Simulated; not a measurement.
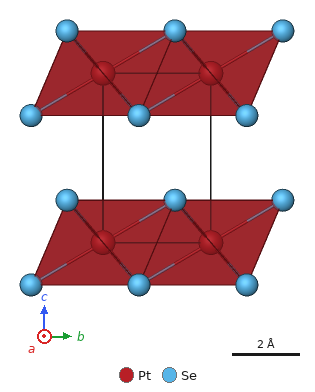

Starting structure of a crystal of PtSe2 (set up in P-3m1). A polyhedral model of the cell of the calculation, seen along the a axis.

Level of theory: DFT PBEsol, scalar-relativistic, plane waves, PAW.

Input file:
```yaml
crystal:
  lattice:
    - [3.7240006046, 0.0, 0.0]
    - [-1.8620003023, 3.2250791273, 0.0]
    - [0.0, 0.0, 5.062]
  atoms:
    - { symbol: Pt, position: [0.0, 0.0, 0.0] }
    - { symbol: Se, position: [0.3333333333, 0.6666666667, 0.25] }
    - { symbol: Se, position: [0.6666666667, 0.3333333333, 0.75] }
basis:
  ecutwfc: 420
kpoints:
  mp_grid: { grid: [12, 12, 8] }
hamiltonian:
  xc: pbesol
scf:
  occupations: { method: gaussian, width: 0.1 }
output:
  forces: true
  stress: true
  eigenvalues: true
  write_density: true
  write_potential: true
  elf: true
  volumetric_format: npy
relax:
  adjacent_minimum: "off"
  f_tol: 0.005
  max_steps: 80
  cell: { stress_tol: 0.05 }
```

Command:
```bash
dft run input.yaml --threads 1 --pin off --max-ram 3072MiB --backend cpu --events-out ev --progress --plain --runs-dir out
```

**Where does the relaxation end?**

Over 4 accepted moves (5 points after the start) the energy falls by 19.0 meV per cell of the calculation. Largest force component: 0.3 eV/Å at the start, 0.0014 eV/Å at the end. Pressure: 2.13 GPa at the start and −0.02 GPa at the end. The SCF was repeated once at an unchanged geometry on a basis and grid sized afresh for the cell, which shifted the energy by 0.2 meV per cell of the calculation at most. The largest moves relative to the cell, 0.052 Å, are those of Se2 and Se3. Se2 goes along +c. Pt stays in place. Cell: a = b 3.724 → 3.761 Å (+1.0 %), c 5.062 → 4.863 Å (−3.9 %). Volume −2.0 %. Some distances before and after: Pt1–Se2 2.495 → 2.514 Å. The space group stays P-3m1 (No. 164).

After the run, drawn alike:

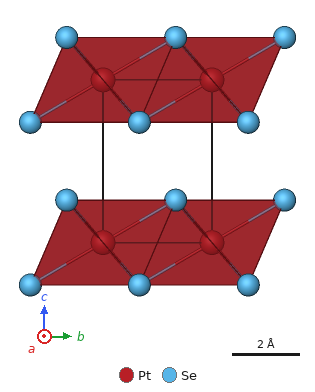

Timing: a run of the PBEsol cell relaxation behind this (3 atoms in its input) took 80 s on one thread of Arm Neoverse V2, with a peak memory of 0.47 GiB. The host was shared, and the program was a development build.
